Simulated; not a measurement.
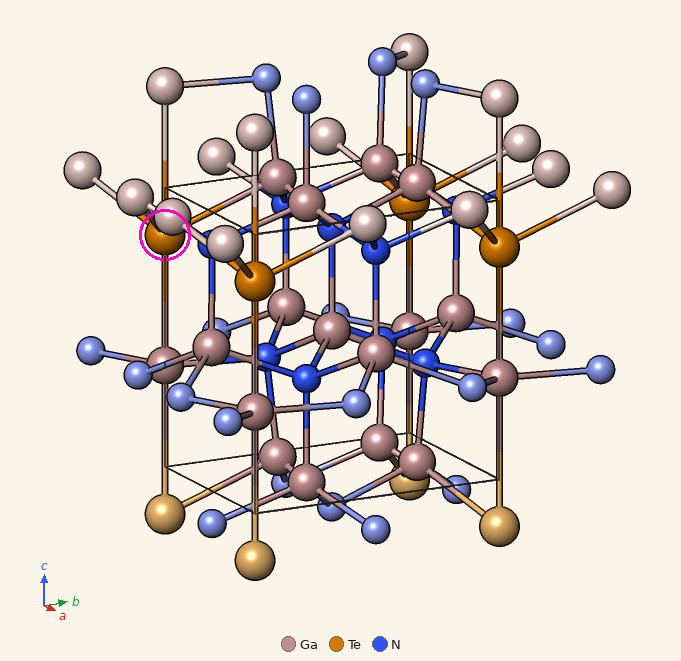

This ball-and-stick model is shown slightly off an axis. The parallelepiped is the conventional unit cell. Outside the box, the atoms bonded to those within are drawn, in fainter colours.

The composition is Ga8TeN7.

What lies around N?

Answer. Each N has four Ga in a distorted tetrahedral arrangement.

One atom is circled. What is it, and what surrounds it?

Answer. It is the only tellurium atom in the cell, bonded to five Ga.

Describe the connectivity.

Answer. The bonds build a three-dimensional framework.

Coordination numbers?

Answer. The sticks give these coordination numbers: Ga 4 to 5 (mean 4.1). Some metal-metal contacts may not be counted.

The cell started as a structure listed in the Materials Project, repeated into a supercell with a point defect put in. The atoms were relaxed in a fixed cell with DFT PBE, scalar-relativistic, plane waves, PAW.

Cost: the PBE relaxation behind this (16 atoms in its input) took 2.8 min of wall time on 4 threads of AMD EPYC (Zen 3), with a peak memory of 0.82 GiB. The host was shared, and the program was a development build.
